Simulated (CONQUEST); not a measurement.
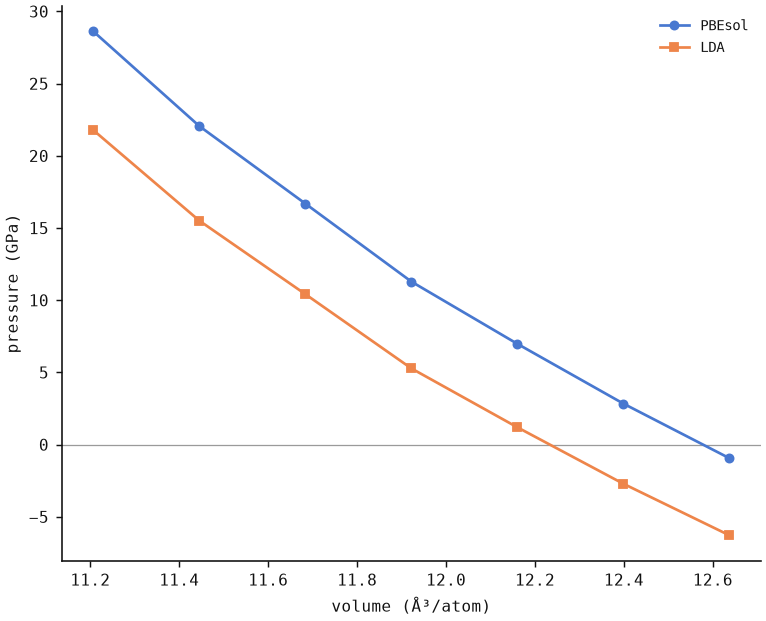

Plotted: pressure against volume, with one curve for each functional, for SnO₂ (space group P4_2/mnm).

Calculation (CONQUEST 1.3): DFT in numerical atomic orbitals with pseudopotentials, no spin polarisation; energies at scaled volumes of the given cell, shape and fractions fixed, counted from the fit's minimum, third-order Birch-Murnaghan fit. All runs: no spin polarisation.

k mesh 8×6×6; occupations Fermi–Dirac; smearing width 0.05 eV.

Settings that differ: PBEsol: potentials PseudoDojo-NC-PBEsol; LDA: potentials PseudoDojo-NC-LDA.

The numbers behind the figure:

PBEsol:
```tsv
volume (Å³/atom)	pressure (GPa)
11.21	28.61
11.45	22.05
11.68	16.68
11.92	11.28
12.16	6.97
12.40	2.83
12.64	-0.95
```

LDA:
```tsv
volume (Å³/atom)	pressure (GPa)
11.21	21.77
11.45	15.50
11.68	10.41
11.92	5.27
12.16	1.19
12.40	-2.72
12.64	-6.29
```

Limits of the calculation: the atomic fractions, and in a volume scan the shape, are frozen while scaling, which makes layered, chain and framework solids too stiff.

Wall-clock times: PBEsol equation of state, 12 min on one thread of Intel Xeon 6975P-C (Granite Rapids); LDA equation of state, 13 min on one thread of Intel Xeon Platinum 8488C (Sapphire Rapids). This isn't a like-for-like benchmark. The hosts were shared with other jobs, which can slow a run.
